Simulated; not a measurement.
Input file:

```
crystal:
  lattice:
    - [3.9121984749, 0.0, 0.0]
    - [-1.9560992374, 3.3880632639, 0.0]
    - [0.0, 0.0, 26.9786125449]
  atoms:
    - { symbol: Ir, position: [0.6666666667, 0.3333333333, 0.2779979878] }
    - { symbol: Ir, position: [0.0, 0.0, 0.3371985244] }
    - { symbol: P, position: [0.6666666667, 0.3333333333, 0.3667987927] }
    - { symbol: Ir, position: [0.3333333333, 0.6666666667, 0.396399061] }
    - { symbol: Ir, position: [0.6666666667, 0.3333333333, 0.4555995976] }
    - { symbol: P, position: [0.3333333333, 0.6666666667, 0.4851998659] }
    - { symbol: Ir, position: [0.0, 0.0, 0.5148001341] }
    - { symbol: Ir, position: [0.3333333333, 0.6666666667, 0.5740006707] }
    - { symbol: P, position: [0.0, 0.0, 0.603600939] }
    - { symbol: Ir, position: [0.6666666667, 0.3333333333, 0.6332012073] }
    - { symbol: Ir, position: [0.0, 0.0, 0.6924017439] }
    - { symbol: P, position: [0.6666666667, 0.3333333333, 0.7220020122] }
basis:
  ecutwfc: 420
kpoints:
  mp_grid: { grid: [9, 9, 1] }
hamiltonian:
  xc: pbesol
scf:
  occupations: { method: gaussian, width: 0.1 }
output:
  forces: true
  eigenvalues: true
  write_density: true
  write_potential: true
  elf: true
  volumetric_format: npy
relax:
  adjacent_minimum: "off"
  f_tol: 0.02
  max_steps: 60
efield:
  axis: 3
  dipole_correction: true
  ramp_width: 0.04
```

Launched as:

```sh
dft run input.yaml --threads 4 --pin off --max-ram 10240MiB --backend cpu --events-out ev --progress --plain --runs-dir out
```

The fields are those of the relaxed geometry.

Computed without spin polarisation.

The calculation used DFT PBEsol, scalar-relativistic, plane waves, PAW.

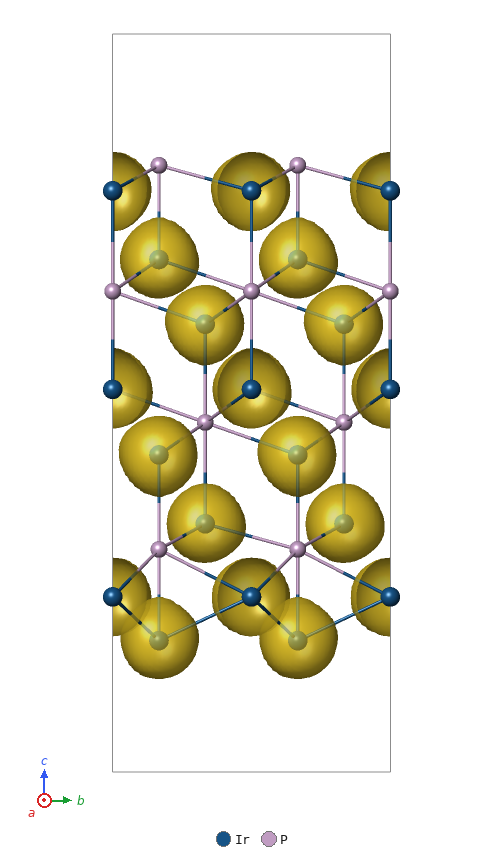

PIr2 (slab). Isosurface of the valence electron density at 1 e/Å³ (yellow), seen along the a axis. Sticks mark near contacts.

> Which contacts does the surface bridge?

At this value the density breaks into separate islands; it holds about 65 % of the electrons treated as valence (semicore included). It bridges none of the near contacts. It is pinched off along the shortest P–Ir (2.23 Å), Ir–Ir (2.50 Å), P–Ir (2.30 Å) and P–Ir (2.34 Å) contacts. On the grid the lowest density along these lines, outside the cores, is 0.86 e/Å³ (P–Ir, 2.23 Å), 0.68 e/Å³ (Ir–Ir, 2.50 Å), 0.74 e/Å³ (P–Ir, 2.30 Å) and 0.71 e/Å³ (P–Ir, 2.34 Å).

> Metal or insulator at this level of theory?

It has no gap at the Fermi level in this calculation.

Run time: the PBEsol relaxation behind this (12 atoms in its input) needed 1.9 min of wall time on 4 threads of Arm Neoverse V2, with a peak memory of 1.1 GiB. The host was shared, so the time is rough. The program was a development build.
